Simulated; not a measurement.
System: rocksalt CaS, space group Fm-3m (No. 225), 2 atoms in the primitive cell; cubic a = 5.686 Å. The screening parameter of a hybrid of HSE form with 25 % short-range exact exchange is varied; a larger ω cuts the exact exchange off at shorter range. Computed with an electronic-structure code: built-in PAW, no spin polarisation, no spin-orbit coupling, 4×4×4 k mesh, 420 eV cutoff, Fermi-Dirac smearing of 0.05 eV.

At ω = 0.3 Å⁻¹ the lowest conduction levels at the points plotted lie 3.19 eV (X), 5.01 eV (Γ), 5.91 eV (W) and 5.98 eV (L) above the valence top at Γ.

How does each level move from ω = 0.1 Å⁻¹ to ω = 0.6 Å⁻¹?

Answer. X falls by 0.94 eV, Γ falls by 0.96 eV, W falls by 1.09 eV and L falls by 0.92 eV. The lowest is the one at X, over the whole range, so among these points the gap stays indirect.

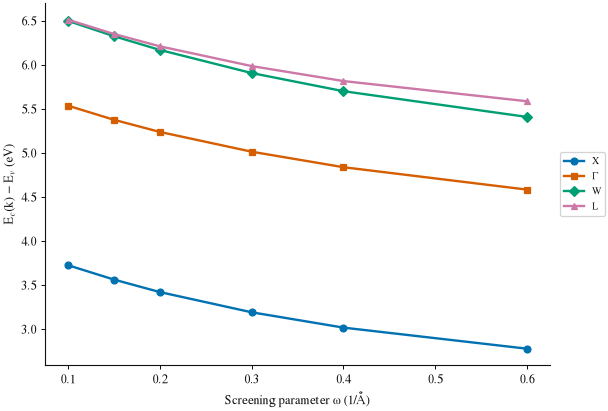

Lowest conduction level at each named k point, counted from the valence-band top at Γ.

| screening | X (eV) | Γ (eV) | W (eV) | L (eV) |
| --- | --- | --- | --- | --- |
| ω = 0.1 Å⁻¹ | 3.72 | 5.54 | 6.50 | 6.51 |
| ω = 0.15 Å⁻¹ | 3.56 | 5.38 | 6.32 | 6.35 |
| ω = 0.2 Å⁻¹ | 3.42 | 5.24 | 6.17 | 6.21 |
| ω = 0.3 Å⁻¹ | 3.19 | 5.01 | 5.91 | 5.98 |
| ω = 0.4 Å⁻¹ | 3.02 | 4.84 | 5.70 | 5.81 |
| ω = 0.6 Å⁻¹ | 2.78 | 4.58 | 5.41 | 5.59 |

The k mesh is coarse, so the values aren't converged, least of all with exact exchange. The PAW data sets were made with another functional.

Timing: 6 timed runs behind this (inputs of 2 atoms) took 4.2 to 4.3 s of wall time each (median 4.3 s), on 2 threads of Arm Neoverse V2. Launch command: `dft run input.yaml --threads 2 --pin off --max-ram 5632MiB --backend cpu --events-out ev --progress --plain --runs-dir out`. The hosts were shared, so the times are rough. The program was a development build.
